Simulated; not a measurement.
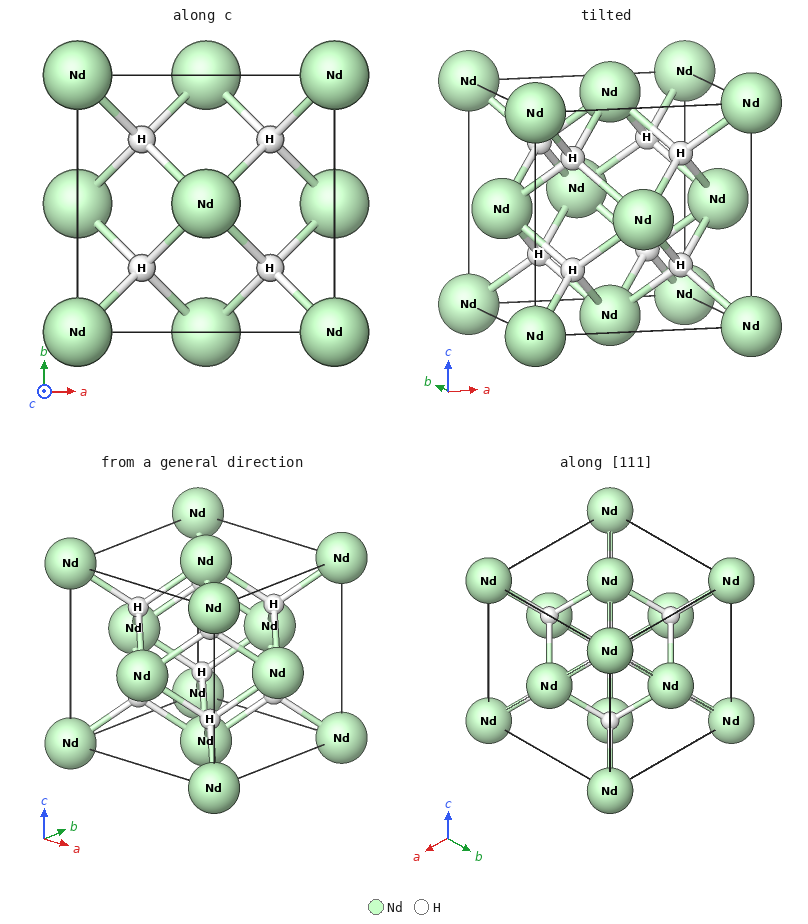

We look at a ball-and-stick model of the crystal along the c axis, slightly off an axis, from a general direction and along [111]. Thin lines show the conventional unit cell, with boundary atoms drawn in all their periodic places.

### What is the chemical formula?

NdH2. The cell holds 4 Nd, 8 H, counting shared atoms by their share.

### Which of the Bravais lattices applies?

Face-centred cubic.

### What structure family is shown?

Fluorite (CaF₂ type).

### Give the coordination environment of H.

Four Nd in a tetrahedral arrangement.

Starting structure: a structure as deposited in the Crystallography Open Database. Earlier steps of the study may have refined or changed the cell and positions. A calculation with the program used it as input.

At this level of theory the cell isn't at rest (stretched, at -5 GPa), so its distances can differ from those at equilibrium, the more so the softer the solid.

The run behind this (6 atoms in its input) needed 18 s (wall time) on 2 threads (processor not recorded). The program was a development build.
